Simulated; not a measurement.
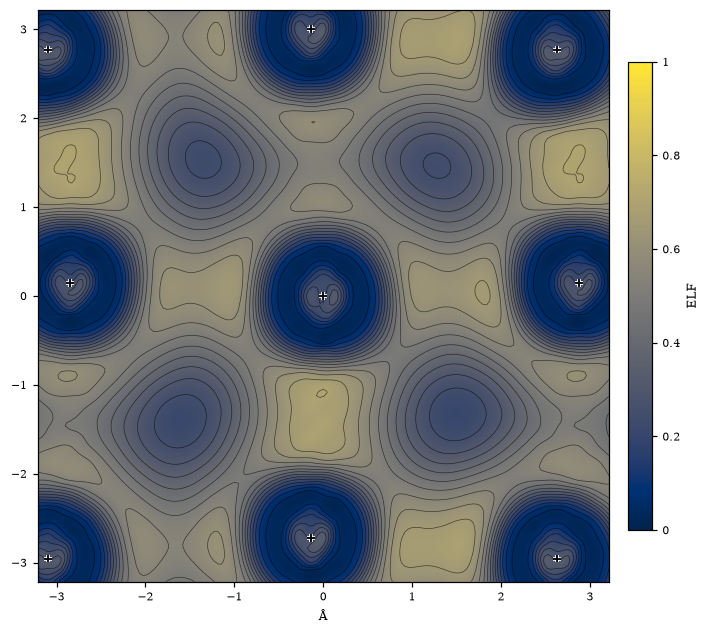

The ELF on a plane through atoms (crosses mark nuclei in the plane).

These are results of an electronic-structure code, DFT PBE, scalar-relativistic, plane waves, PAW, not measurements.

Candidates:
A. GaN, a = 7.88 Å, b = 7.88 Å, c = 7.88 Å, α = 109.47°, β = 109.47°, γ = 109.47°. Space group F-43m; a structure from a database of computed crystals, not necessarily the ambient phase.
B. MnGa$_{15}$N$_{16}$ (cell with a defect), a = 7.88 Å, b = 7.88 Å, c = 7.88 Å, α = 109.47°, β = 109.47°, γ = 109.47°. Spin-polarised.
C. Al, a = 5.72 Å, b = 5.72 Å, c = 5.72 Å, α = 60.00°, β = 60.00°, γ = 60.00°. Space group P1; changed on purpose from its base cell (all atoms moved at random (sigma 0.1 A a component)); not relaxed (largest force 1.8 eV/Å); computed pressure about 2 GPa in this cell.

**Which candidate gave the map?**

Candidate C: Al on the (110) plane of the conventional cell, which holds Al. Al–Al (2.63 Å): the ELF peaks at about 0.70 between the atoms.

Wall time of the runs: PBE single point (2 runs, 8 to 32 atoms), 6 to 54 s each on 2 to 4 threads; PBE relaxation (32 atoms), 38 s on 4 threads. They ran on various Arm Neoverse and Intel Xeon processors. This isn't a like-for-like benchmark. The hosts were shared, so the times are rough. The program was a development build.
